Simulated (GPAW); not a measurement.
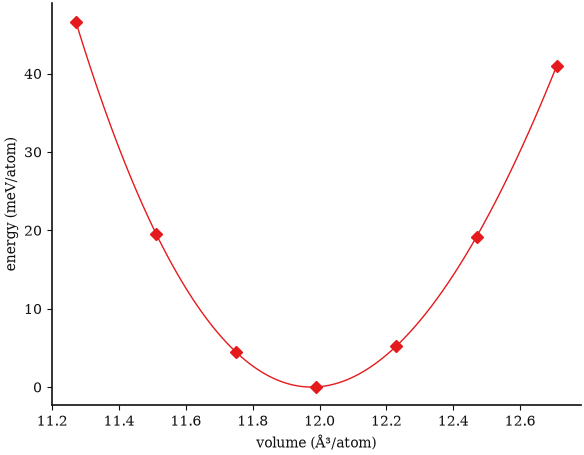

The figure shows the energy against volume.

Computed with GPAW 26.7.0: PAW DFT in plane waves, on a grid or in atomic orbitals, no spin polarisation; energies at scaled volumes of the given cell, shape and fractions fixed, counted from the fit's minimum, third-order Birch-Murnaghan fit. Level: r2SCAN.

> For which of these solids was it computed?
A. CdTe, P6_3mc (No. 186)
B. Mo₂N, R-3m (No. 166)
C. TiSi₂, Immm (No. 71)
D. Pt, Im-3m (No. 229)

B, Mo₂N: energy from 0.01 meV/atom to 46.59 meV/atom, V0 11.98 Å³/atom, B0 324 GPa. The others give: TiSi₂, energy from 0.58 meV/atom to 28.78 meV/atom, V0 14.01 Å³/atom, B0 146 GPa; CdTe, energy from 0.26 meV/atom to 18.19 meV/atom, V0 35.06 Å³/atom, B0 40.5 GPa; Pt, energy from 0.06 meV/atom to 73.37 meV/atom, V0 15.55 Å³/atom, B0 254 GPa.

For CdTe, limits of the calculation: the fit and the printed pressures may not fully agree, or the minimum may lie near the end of the range; the atomic fractions, and in a volume scan the shape, are frozen while scaling, which makes layered, chain and framework solids too stiff.

For Mo₂N, limits of the calculation: the fit and the printed pressures may not fully agree, or the minimum may lie near the end of the range; the atomic fractions, and in a volume scan the shape, are frozen while scaling, which makes layered, chain and framework solids too stiff.

For Pt, limits of the calculation: the fit and the printed pressures may not fully agree, or the minimum may lie near the end of the range; spin-orbit coupling left out, heavy elements.

For TiSi₂, limits of the calculation: the fit and the printed pressures may not fully agree, or the minimum may lie near the end of the range; the atomic fractions, and in a volume scan the shape, are frozen while scaling, which makes layered, chain and framework solids too stiff.

Timing: 4 timed runs behind this (r2SCAN equation of state) took 3.1 to 15 min of wall time each, on 1 to 4 threads or MPI ranks of Arm Neoverse V1 or Arm Neoverse V2. The hosts were shared, so the times are rough.
